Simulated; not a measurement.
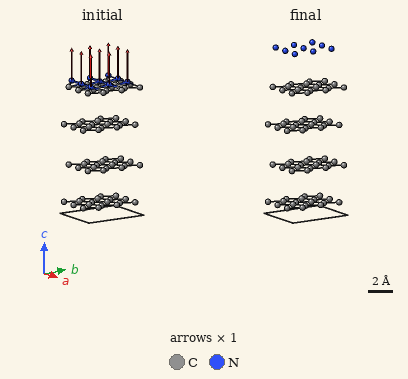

The structure of a slab of composition C₈N (cut from the Fmmm phase) before (left) and after (right) a constrained relaxation, at one scale. The red arrows give the displacements, at their true length.

A ball-and-stick model of the 3 × 3 repeat of the cell, outlined in the plane, without the vacuum, seen slightly off an axis.

Case: N put at a hollow C-C site. The slab is the (0 0 1) face of C with N on it. 4 atoms are held fixed.

Theory: DFT PBE+D3(BJ), scalar-relativistic, plane waves, PAW. Settings: plane-wave cutoff 420 eV; k-point mesh 12 × 12 × 1; occupations gaussian; smearing width 0.1 eV; no spin polarisation; dipole correction; atoms relaxed in a fixed cell; force threshold 0.03 eV/Å; at most 70 steps.

**Describe what moved and what it gained.**

The energy falls by 12.024 eV per cell of the calculation in 16 geometry steps. The largest force component goes from 16 to 0.0093 eV/Å. The atom that moves furthest is the N atom (2.89 Å along the normal (+c)). By element the largest moves are N 2.89 Å, C 0.02 Å. The lattice vectors keep their values. Some distances before and after: C–N 1.473 → 3.570 Å. Near contacts open, among them: C–N (1.47 → 3.57 Å).

Limits of the set-up: the cell has an odd number of electrons but was run without spin polarisation; the periodic images lie only 2.5 Å apart, so the values are limited by the cell's size.

The PBE+D3(BJ) relaxation behind this (9 atoms in its input) took 7.6 min (wall time) on 2 threads of Intel Xeon at 2.5 GHz (Skylake/Cascade Lake), with a peak memory of 0.5 GiB. Launch command: `dft run input.yaml --threads 2 --pin off --max-ram 5120MiB --backend cpu --events-out ev --progress --plain --runs-dir out`. The host was shared with other jobs. The program was a development build.
